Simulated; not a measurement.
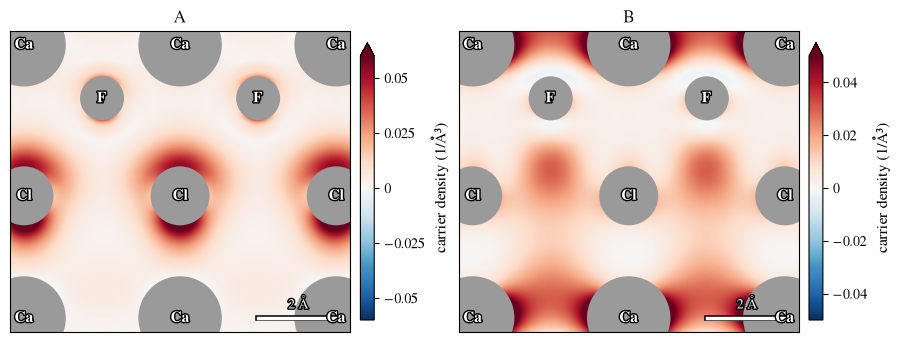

CaClF, doped once with holes and once with electrons (0.25 e in the calculation's cell of 6 atoms, uniform background, atoms fixed). Each panel shows the carrier's density (positive where it sits) on the (010) plane of the conventional cell; grey discs cover the cores. Cores are masked to 1.0 Å (Ca), 0.7 Å (Cl) and 0.6 Å (F).

Space group P4/nmm; the calculation finds a residual pressure of about −2 GPa at this fixed cell.

Theory: DFT PBEsol, scalar-relativistic, plane waves, PAW.

Tell the hole from the electron.

A is the hole: outside the cores it is densest at the edge of the masked core of Cl; it divides as Cl about 75 %, F about 15 % and Ca about 10 %. B is the electron: outside the cores it is densest at the edge of the masked core of Ca; it divides as Cl about 45 %, Ca about 40 % and F about 15 %. Shares are sums over atomic cells sized by the Bader volumes, which fill 25 % (Ca), 50 % (Cl) and 25 % (F) of the cell, so only an excess over these marks a preference; they are shares of the net change, screening included, and the band-edge orbitals themselves can be more concentrated.

Run times: 24 s (hole) and 25 s (electron), on 2 threads of Arm Neoverse N1, on a shared host.
